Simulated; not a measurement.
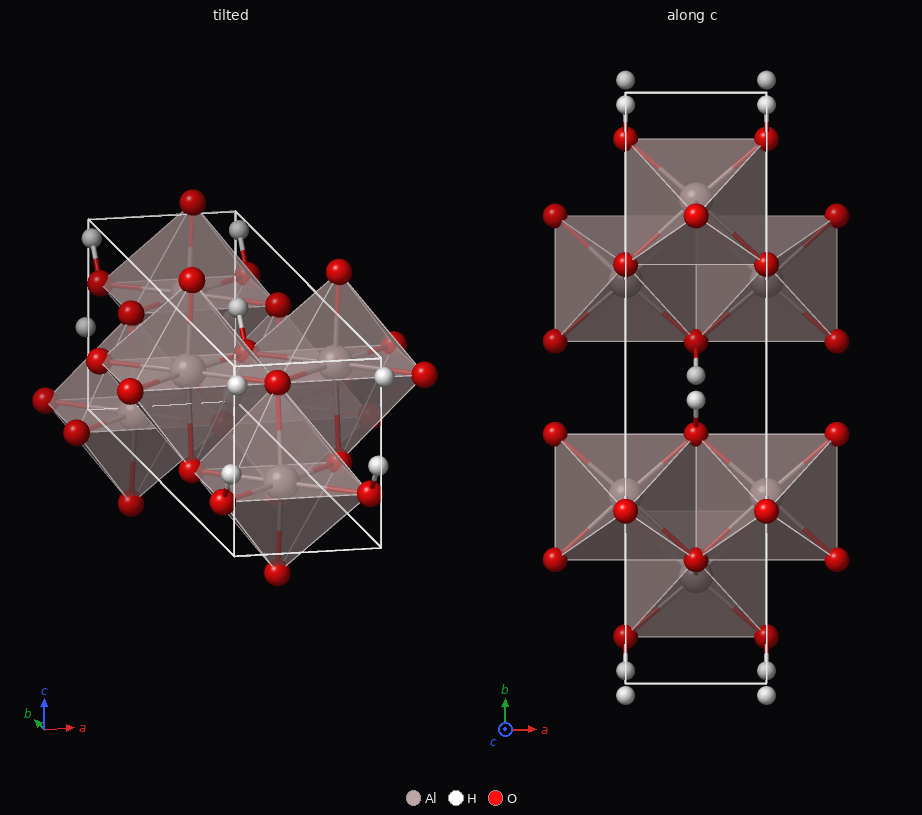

Crystal structure, polyhedral style, seen slightly off an axis and along the c axis. The conventional unit cell is outlined; an atom on or near a face, edge or corner is repeated at each equivalent position. A few atoms beyond the faces are included.

AlHO2, space group Cmc2_1 (No. 36), a = 2.860 Å, b = 11.984 Å, c = 3.696 Å, α = 90.00°, β = 90.00°, γ = 90.00°. The cell started as a structure as deposited in the Crystallography Open Database. Earlier steps of the study may have refined or changed the cell and positions. It was run through an electronic-structure code as a DFT input.

This one geometry was computed with an electronic-structure code (DFT, plane waves, PAW) at six levels of theory: PBE0, LDA, PBE, r2SCAN, HSE06 and dielectric-dependent PBE0 (fraction 1/eps_inf of PBE).

Which level gives the highest pressure at this volume, and what does that say about its equilibrium volume?

Highest: PBE (7.3 GPa), which points to the largest equilibrium volume. Lowest, with the smallest volume: LDA (-2.2 GPa) and dielectric-dependent PBE0 (fraction 1/eps_inf of PBE) (-2.2 GPa). Levels within 0.5 GPa of each other can't be told apart.

How does the band gap change with the level of theory?

LDA: a gap of 5.35 eV, indirect, though the smallest direct gap is only 5 meV larger; PBE: a gap of 5.56 eV, indirect, though the smallest direct gap is only 5 meV larger; r2SCAN: a gap of 6.24 eV, indirect, though the smallest direct gap is only 5 meV larger; HSE06: a gap of 7.34 eV, indirect, though the smallest direct gap is only 5 meV larger; PBE0: a gap of 8.09 eV, indirect, though the smallest direct gap is only 5 meV larger; dielectric-dependent PBE0 (fraction 1/eps_inf of PBE): a gap of 9.11 eV, indirect, though the smallest direct gap is only 5 meV larger.

Collect the results in a table.

| level | cutoff (eV) | k-mesh of the run's cell | gap (eV) | pressure (GPa) |
| --- | --- | --- | --- | --- |
| PBE0 | 420 | 6×6×4 | 8.09 | 0.4 |
| LDA | 420 | 10×10×8 | 5.35 | -2.2 |
| PBE | 420 | 10×10×8 | 5.56 | 7.3 |
| r2SCAN | 500 | 10×10×8 | 6.24 | 1.0 |
| HSE06 | 420 | 6×6×4 | 7.34 | 0.4 |
| dielectric-dependent PBE0 (fraction 1/eps_inf of PBE) | 420 | 6×6×4 | 9.11 | -2.2 |

Gaps are taken on the k-mesh, the band path or extra points of each run.

Cost: 6 timed runs behind this (inputs of 8 atoms) took 8.5 s to 1.9 min of wall time each (median 49 s), on 4 threads of Arm Neoverse V1. Among them: LDA single point, 8.5 s; PBE band structure, 11 s; r2SCAN single point, 16 s; HSE06 single point, 82 s; PBE0 single point, 87 s. Launch command: `dft run input.yaml --threads 4 --pin off --max-ram 7372MiB --backend cpu --events-out ev --progress --plain --runs-dir out`. Each time covers all that its run computed. The hosts were shared with other jobs. The program was a development build.
